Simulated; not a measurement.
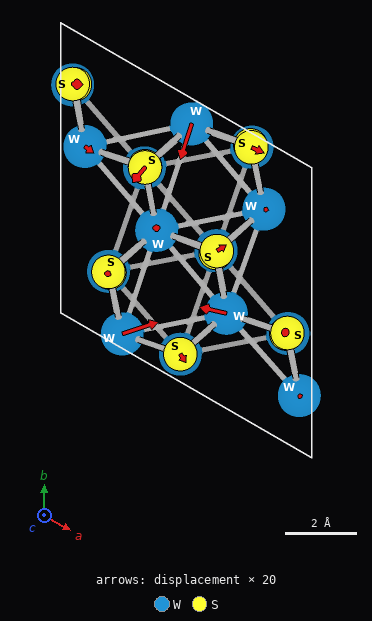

A relaxation of a defect cell of composition W$_{14}$S$_{27}$ (cell charge −1). The starting structure is drawn; red arrows show the displacements, 20 times their true length.

A ball-and-stick model of the cell of the calculation, seen along the c axis.

Case: S vacancy (site f), charge -1, atoms relaxed at the host's cell.

Theory: DFT LDA, scalar-relativistic, plane waves, PAW. (plane-wave cutoff 420 eV; k-point mesh 2 × 2 × 2; occupations gaussian; smearing width 0.01 eV; collinear spin; atoms relaxed in a fixed cell; force threshold 0.025 eV/Å; at most 45 steps)

Q: Which element moves most?

A: Tungsten: up to 0.062 Å, against 0.040 Å for sulfur.

Q: Describe the change and its energy.

A: A W atom moves most: 0.062 Å along [−1 −3 1]. By element the largest moves are W 0.062 Å, S 0.040 Å. The cell doesn't change. Among the contacts that change: W–W 3.027 → 2.934 Å, W–W 3.197 → 3.134 Å, W–W 3.035 → 3.086 Å, W–W 3.191 → 3.240 Å. Bond angles that change, for instance: W–S–W 79.5° → 81.6°. Over 6 accepted moves (7 points after the start) the energy falls by 55.5 meV per cell of the calculation. The largest force component goes from 0.78 to 0.0023 eV/Å. The line search rejected the trial step at point 4 of the run, counted from 0. The program noted that the starting moments weren't kept.

Limits of the set-up: the k-point mesh may be coarse for a cell with partly filled bands; the periodic images lie only 8.3 Å apart, so the values are limited by the cell's size; the cell is charged, on a uniform background, and energies carry no finite-size correction.

Run time: the LDA relaxation behind this (41 atoms in its input) needed 27 min (wall time) on 4 threads of AMD EPYC (Zen 3), with a peak memory of 4.2 GiB. Command: `dft run input.yaml --threads 4 --pin off --max-ram 8192MiB --backend cpu --events-out ev --progress --plain --runs-dir out`. The machine was shared, so the time is rough. The program was a development build.
